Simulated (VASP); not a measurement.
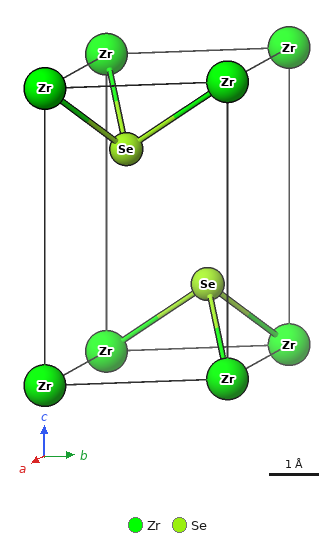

*The structure as given in the input (ball-and-stick view of the cell of the calculation, seen slightly off an axis).*

# ZrSe2: dielectric calculation

System: ZrSe2 (P-3m1, 3 atoms in the cell).
Method: Kohn-Sham DFT of a periodic cell, PBE, VASP PAW PBE potentials, recommended, no spin polarisation (VASP 6.6.1).

The structure derives from an entry of the Crystallography Open Database. It belongs to a series of runs on one base structure; here: grid = ENCUT=350 k=14x14x8 EDIFF=1e-08 PREC=Accurate LREAL=False SIGMA=0.01.

INCAR
```
ALGO = Normal
EDIFF = 1E-8
ENCUT = 350
GGA = PE
ISIF = 2
ISMEAR = 0
LASPH = True
LCHARG = False
LEPSILON = True
LREAL = False
LWAVE = False
NELM = 100
PREC = Accurate
SIGMA = 0.01
```

KPOINTS
```
k-points
0
Gamma
  14 14 8
```

POSCAR
```
ZrSe2
1.0
    3.7980000000      0.0000000000      0.0000000000
   -1.8990000000      3.2891644836      0.0000000000
    0.0000000000      0.0000000000      6.1920000000
Zr Se
1 2
Direct
    0.0000000000      0.0000000000      0.0000000000
    0.6666666667      0.3333333333      0.7500000000
    0.3333333333      0.6666666667      0.2500000000
```

Run as:
```bash
cat potpaw_PBE.64/Zr_sv/POTCAR potpaw_PBE.64/Se/POTCAR > POTCAR
mpirun -np 1 vasp_std > vasp.out
```

OSZICAR
```
N       E                     dE             d eps       ncg     rms          rms(c)
DAV:   1     0.135537927522E+03    0.13554E+03   -0.96154E+03  5448   0.101E+03
DAV:   2    -0.140859097187E+02   -0.14962E+03   -0.14793E+03  7232   0.262E+02
DAV:   3    -0.210448407297E+02   -0.69589E+01   -0.69244E+01  9376   0.533E+01
DAV:   4    -0.211802927682E+02   -0.13545E+00   -0.13543E+00  7288   0.652E+00
DAV:   5    -0.211826863275E+02   -0.23936E-02   -0.23935E-02  8368   0.699E-01    0.132E+01
DAV:   6    -0.196190041401E+02    0.15637E+01   -0.74155E+00  6320   0.143E+01    0.547E+00
DAV:   7    -0.195649911895E+02    0.54013E-01   -0.46313E-01  7224   0.405E+00    0.256E+00
DAV:   8    -0.195643531867E+02    0.63800E-03   -0.88132E-02  7640   0.185E+00    0.505E-01
DAV:   9    -0.195656001558E+02   -0.12470E-02   -0.86210E-03  6952   0.698E-01    0.219E-01
DAV:  10    -0.195658502909E+02   -0.25014E-03   -0.88687E-04  8712   0.239E-01    0.710E-02
[... 201 further cycles ...]
RMM:   9    -0.141709505077E+01   -0.65020E-03   -0.90912E-04 11983   0.462E-02    0.728E-03
RMM:  10    -0.141702258260E+01    0.72468E-04   -0.61662E-04 13111   0.225E-02    0.353E-03
RMM:  11    -0.141699948796E+01    0.23095E-04   -0.39790E-04 12978   0.118E-02    0.168E-03
RMM:  12    -0.141697205056E+01    0.27437E-04   -0.23843E-04 13304   0.634E-03    0.655E-04
RMM:  13    -0.141696400912E+01    0.80414E-05   -0.13207E-04 13106   0.358E-03    0.376E-04
RMM:  14    -0.141695890844E+01    0.51007E-05   -0.55980E-05 13683   0.209E-03    0.238E-04
RMM:  15    -0.141694971661E+01    0.91918E-05   -0.36926E-05 12422   0.136E-03    0.124E-04
RMM:  16    -0.141694725810E+01    0.24585E-05   -0.85405E-06 12737   0.819E-04    0.339E-05
RMM:  17    -0.141694744017E+01   -0.18207E-06   -0.32702E-05 12699   0.495E-04    0.245E-05
RMM:  18    -0.141694560600E+01    0.18342E-05   -0.92077E-06 10667   0.307E-04    0.963E-06
```

Parts of OUTCAR
```
EDIFF = 1E-8
   ENCUT = 350
   GGA = PE
   ISIF = 2
   ISMEAR = 0
   LASPH = True
   LEPSILON = True
   LREAL = False
   NELM = 100
   PREC = Accurate

 Found    168 irreducible k-points:

 Following reciprocal coordinates:
            Coordinates               Weight
  0.000000  0.000000  0.000000      1.000000
  0.071429 -0.000000  0.000000      6.000000
  0.142857  0.000000  0.000000      6.000000
  0.214286  0.000000  0.000000      6.000000
  0.285714  0.000000  0.000000      6.000000
  0.357143 -0.000000  0.000000      6.000000
   k-points           NKPTS =    168   k-points in BZ     NKDIM =    168   number of bands    NBANDS=     16
   number of dos      NEDOS =    301   number of ions     NIONS =      3
   total plane-waves  NPLWV =  23040
   dimension x,y,z NGX =    24 NGY =   24 NGZ =   40
   dimension x,y,z NGXF=    48 NGYF=   48 NGZF=   80
   ions per type =               1   2
   NGX,Y,Z   is equivalent  to a cutoff of  10.51, 10.51, 10.74 a.u.
   NGXF,Y,Z  is equivalent  to a cutoff of  21.01, 21.01, 21.48 a.u.
 SYSTEM =  unknown system
   PREC   = accura    normal or accurate (medium, high low for compatibility)
   ISTART =      0    job   : 0-new  1-cont  2-samecut
   ICHARG =      2    charge: 1-file 2-atom 10-const
   ISPIN  =      1    spin polarized calculation?
   LNONCOLLINEAR =      F non collinear calculations
   LSORBIT =      F    spin-orbit coupling
   LASPH  =      T    aspherical Exc in radial PAW
   ENCUT  =  350.0 eV  25.72 Ry    5.07 a.u.   5.79  5.79  9.45*2*pi/ulx,y,z
   NELM   =    100;   NELMIN=  2; NELMDL= -5     # of ELM steps
   EDIFF  = 0.1E-07   stopping-criterion for ELM
   LREAL  =      F    real-space projection
   EDIFFG = 0.1E-06   stopping-criterion for IOM
   NSW    =      0    number of steps for IOM
   IBRION =     -1    ionic relax: 0-MD 1-quasi-New 2-CG
   NFREE  =      0    steps in history (QN), initial steepest desc. (CG)
   ISIF   =      2    stress and relaxation
   ISYM   =      2    0-nonsym 1-usesym 2-fastsym
   POTIM  = 0.5000    time-step for ionic-motion
   TEBEG  =    0.0;   TEEND  =   0.0 temperature during run
   PSTRESS=    0.0 pullay stress
   NELECT =      24.0000    total number of electrons
   NUPDOWN=      -1.0000    fix difference up-down
   EMIN   =  10.00;   EMAX   =-10.00  energy-range for DOS
   EFERMI =   0.00;   METHOD = LEGACY
   ISMEAR =     0;   SIGMA  =   0.01  broadening in eV -4-tet -1-fermi 0-gaus
   EFERMI_NEDOS =   21; number of points for ismear=-14 and -15
   IALGO  =     38    algorithm
   IMIX   =      4    mixing-type and parameters
     AMIX     =   0.40;   BMIX     =  1.00
     AMIX_MAG =   1.60;   BMIX_MAG =  1.00
  volume/ion in A,a.u.               =      25.78       174.00
  Fermi-wavevector in a.u.,A,eV,Ry     =   1.108293  2.094371 16.712230  1.228314
  Thomas-Fermi vector in A             =   2.244819
   LORBIT       =      0    0 simple, 1 ext, 2 COOP (PROOUT), +10 PAW based schemes
   GGA     = PE    functional components
   LHFCALC =     F    Hartree Fock is set to
   AEXX    =    0.0000 exact exchange contribution
   IVDW    =     0    specifies the selected vdW correction
   LEPSILON=     T    determine dielectric tensor
   LRPA    =     F    only Hartree local field effects (RPA)
 non-spin polarized calculation
 Gauss-broadening in eV      SIGMA  =   0.01
  energy-cutoff  :      350.00
  volume of cell :       77.35
 maximum number of plane-waves:      1182
 NGX is ok and might be reduce to    24
   NGX = 11   NGY = 11   NGZ = 19

--------------------------------------- Ionic step        1  -------------------------------------------

 number of electron      24.0000005 magnetization

 E-fermi :   4.4163     XC(G=0):  -9.4481     alpha+bet :-10.3490

 val. band max:        4.2462008249   @ k =   0.0714  -0.0000   0.0000
 cond. band min:       4.6177943529   @ k =   0.5000  -0.0000   0.5000
 fundamental gap:      0.3715935280
 Fermi energy:         4.4163218223

 k-point     1 :       0.0000    0.0000    0.0000
  band No.  band energies     occupation
      1     -45.2199      2.00000
      2     -23.2763      2.00000
      3     -23.1653      2.00000
      4     -23.1653      2.00000
      5      -8.9656      2.00000
      6      -7.7109      2.00000
      7      -0.4302      2.00000
      8       1.5119      2.00000
      9       1.5119      2.00000
     10       4.1860      2.00000
     11       4.1860      2.00000
     12       4.2409      2.00000
     13       5.2957      0.00000
     14       5.2957      0.00000
     15       5.8309      0.00000
     16       8.5810      0.00000

 k-point     2 :       0.0714   -0.0000    0.0000
  band No.  band energies     occupation
      1     -45.2193      2.00000
      2     -23.2740      2.00000
      3     -23.1748      2.00000
      4     -23.1674      2.00000
      5      -8.9191      2.00000
      6      -7.7162      2.00000
      7      -0.3602      2.00000
      8       1.4370      2.00000
      9       1.5397      2.00000
     10       3.7242      2.00000
     11       3.9767      2.00000
     12       4.2462      2.00000
     13       5.3791      0.00000
     14       5.5135      0.00000
     15       5.9158      0.00000
     16       8.3078      0.00000

 k-point     3 :       0.1429    0.0000    0.0000
  band No.  band energies     occupation
      1     -45.2176      2.00000
      2     -23.2681      2.00000
      3     -23.2009      2.00000
      4     -23.1731      2.00000
      5      -8.7859      2.00000
      6      -7.7309      2.00000
      7      -0.1572      2.00000
      8       1.2671      2.00000
      9       1.6131      2.00000
     10       2.8425      2.00000
     11       3.6007      2.00000
     12       4.1589      2.00000
     13       5.3366      0.00000
     14       5.9013      0.00000
     15       6.1394      0.00000
     16       8.1361      0.00000

 k-point     4 :       0.2143    0.0000    0.0000
  band No.  band energies     occupation
      1     -45.2152      2.00000
      2     -23.2599      2.00000
      3     -23.2373      2.00000
      4     -23.1811      2.00000
      5      -8.5855      2.00000
      6      -7.7513      2.00000
      7       0.1525      2.00000
      8       1.0983      2.00000
      9       1.7023      2.00000
     10       1.9291      2.00000
     11       3.2612      2.00000
     12       3.8444      2.00000
     13       5.1971      0.00000
     14       6.2335      0.00000
     15       6.4075      0.00000
     16       8.2995      0.00000

 k-point     5 :       0.2857    0.0000    0.0000
  band No.  band energies     occupation
      1     -45.2125      2.00000
      2     -23.2795      2.00000
      3     -23.2487      2.00000
      4     -23.1900      2.00000
      5      -8.3523      2.00000
      6      -7.7700      2.00000
      7       0.4604      2.00000
      8       0.9496      2.00000
      9       1.2482      2.00000
     10       1.7645      2.00000
     11       3.0275      2.00000
     12       3.3439      2.00000
     13       5.0472      0.00000
     14       6.4601      0.00000
     15       6.6944      0.00000
     16       8.6524      0.00000

 k-point     6 :       0.3571   -0.0000    0.0000
  band No.  band energies     occupation
      1     -45.2101      2.00000
      2     -23.3158      2.00000
      3     -23.2404      2.00000
      4     -23.1980      2.00000
      5      -8.1395      2.00000
      6      -7.7726      2.00000
      7       0.2027      2.00000
      8       0.9969      2.00000
      9       1.2381      2.00000
     10       1.7730      2.00000
     11       2.7916      2.00000
     12       2.9140      2.00000
     13       4.9245      0.00000
     14       6.6136      0.00000
     15       6.9479      0.00000
     16       8.9215      0.00000

 [... further k-points ...]

  FORCE on cell =-STRESS in cart. coord.  units (eV):
  Direction    XX          YY          ZZ          XY          YZ          ZX
  --------------------------------------------------------------------------------------
  -------------------------------------------------------------------------------------
  Total        0.5861312      0.5861312      1.4537059     -0.0000000      0.0000000      0.0000000
  in kB       12.1404252     12.1404252     30.1103387     -0.0000000      0.0000000      0.0000000
  external PRESSURE =      18.1303964 kB  Pullay stress =       0.0000000 kB

 VOLUME and BASIS-vectors are now :
 -----------------------------------------------------------------------------
  energy-cutoff  :      350.00
  volume of cell :       77.35
      direct lattice vectors                 reciprocal lattice vectors
     3.798000000  0.000000000  0.000000000     0.263296472  0.152014289  0.000000000
    -1.899000000  3.289164484  0.000000000     0.000000000  0.304028578  0.000000000
     0.000000000  0.000000000  6.192000000     0.000000000  0.000000000  0.161498708

 POSITION                                       TOTAL-FORCE (eV/Angst)
 -----------------------------------------------------------------------------------
      0.00000      0.00000      0.00000        -0.000000      0.000000      0.000000
      1.89900      1.09639      4.64400         0.000000     -0.000000     -0.310723
     -0.00000      2.19278      1.54800         0.000000      0.000000      0.310723
 -----------------------------------------------------------------------------------
    total drift:                               -0.000000      0.000000      0.000000

  FREE ENERGIE OF THE ION-ELECTRON SYSTEM (eV)
  ---------------------------------------------------
  free  energy   TOTEN  =       -19.5658600750 eV

  energy  without entropy=      -19.5658600750  energy(sigma->0) =      -19.56586008

 HEAD OF MICROSCOPIC STATIC DIELECTRIC TENSOR (INDEPENDENT PARTICLE, excluding Hartree and local field effects)
 ------------------------------------------------------
          16.247796    -0.000000     0.000000
          -0.000000    16.247796     0.000000
           0.000000    -0.000000    10.281001
 ------------------------------------------------------

 Free energy of the ion-electron system (eV)
  ---------------------------------------------------
  ---------------------------------------------------
  free energy    TOTEN  =        -3.29601584 eV

  energy without entropy =       -3.29601584

------------------------ aborting loop because EDIFF is reached ----------------------------------------

--------------------------------------- Ionic step        2  -------------------------------------------

------------------------ aborting loop because EDIFF is reached ----------------------------------------

--------------------------------------- Ionic step        3  -------------------------------------------

 Free energy of the ion-electron system (eV)
  ---------------------------------------------------
  ---------------------------------------------------
  free energy    TOTEN  =        -1.41694561 eV

  energy without entropy =       -1.41694561

------------------------ aborting loop because EDIFF is reached ----------------------------------------

 PIEZOELECTRIC TENSOR FIELD DIRECTION 3  (e Angst)
 -----------------------------------------------------------------------------
    -0.00264 -0.00000 -0.00000           ( -0.00003  0.00000  0.00000)
     0.00000 -0.00264  0.00000           (  0.00000 -0.00003  0.00000)
     0.00000  0.00000  0.01323           (  0.00000  0.00000  0.00004)

 PIEZOELECTRIC TENSOR FIELD DIRECTION 3  (C/m^2)
 -----------------------------------------------------------------------------
    -0.00055 -0.00000 -0.00000
     0.00000 -0.00055  0.00000
     0.00000  0.00000  0.00274

 MACROSCOPIC STATIC DIELECTRIC TENSOR (including local field effects in DFT)
 ------------------------------------------------------
          15.558097     0.000000     0.000000
           0.000000    15.558097     0.000000
          -0.000000     0.000000     7.122201
 ------------------------------------------------------

 PIEZOELECTRIC TENSOR (including local field effects)  for field in x, y, z        (e  Angst)
          XX          YY          ZZ          XY          YZ          ZX
  --------------------------------------------------------------------------------
  x     0.00000     0.00000     0.00000     0.00000     0.00000     0.00000
  y     0.00000     0.00000     0.00000     0.00000     0.00000     0.00000
  z     0.00000     0.00000     0.00000     0.00000     0.00000     0.00000

 PIEZOELECTRIC TENSOR (including local field effects)  for field in x, y, z        (C/m^2)
          XX          YY          ZZ          XY          YZ          ZX
  --------------------------------------------------------------------------------
  x     0.00000     0.00000     0.00000     0.00000     0.00000     0.00000
  y     0.00000     0.00000     0.00000     0.00000     0.00000     0.00000
  z     0.00000     0.00000     0.00000     0.00000     0.00000     0.00000

 BORN EFFECTIVE CHARGES (including local field effects) (in |e|, cummulative output)
 ---------------------------------------------------------------------------------
 ion    1
    1     7.54821     0.00000     0.00000
    2     0.00000     7.54821     0.00000
    3     0.00000     0.00000     1.91085
 ion    2
    1    -3.77410     0.00000     0.00000
    2     0.00000    -3.77410     0.00000
    3     0.00000    -0.00000    -0.95542
 ion    3
    1    -3.77410     0.00000     0.00000
    2     0.00000    -3.77410     0.00000
    3     0.00000    -0.00000    -0.95542
```

CONTCAR
```
ZrSe2
   1.00000000000000
     3.7980000000000000    0.0000000000000000    0.0000000000000000
    -1.8990000000000000    3.2891644836000000    0.0000000000000000
     0.0000000000000000    0.0000000000000000    6.1920000000000002
  Zr              Se
     1     2
Direct
     0.0000000000000000    0.0000000000000000    0.0000000000000000
     0.6666666667000030    0.3333333332999970    0.7500000000000000
     0.3333333332999970    0.6666666667000030    0.2500000000000000

  0.00000000E+00  0.00000000E+00  0.00000000E+00
  0.00000000E+00  0.00000000E+00  0.00000000E+00
  0.00000000E+00  0.00000000E+00  0.00000000E+00
```

Results in brief

| quantity | value |
| --- | --- |
| outcome | converged |
| space group (tolerance 0.01 Å) | P-3m1 (164) |
| electrons treated | 24 |
| Fermi energy of the self-consistent step | 4.416 eV |
| gap on the k-point mesh | 0.37 eV |
| ε∞ (xx, yy, zz) | 15.56, 15.56, 7.12 |
| hardware | 1 thread of Intel Xeon (Granite Rapids), 64 GiB of memory available, shared host |
| wall time | 15 min |
| peak memory | 0.75 GiB |

Remarks

Settings chosen away from the usual ones: grid = ENCUT=350 k=14x14x8 EDIFF=1e-08 PREC=Accurate LREAL=False SIGMA=0.01. The settings depart from the standard set-up of this series, which can bear on the numbers.
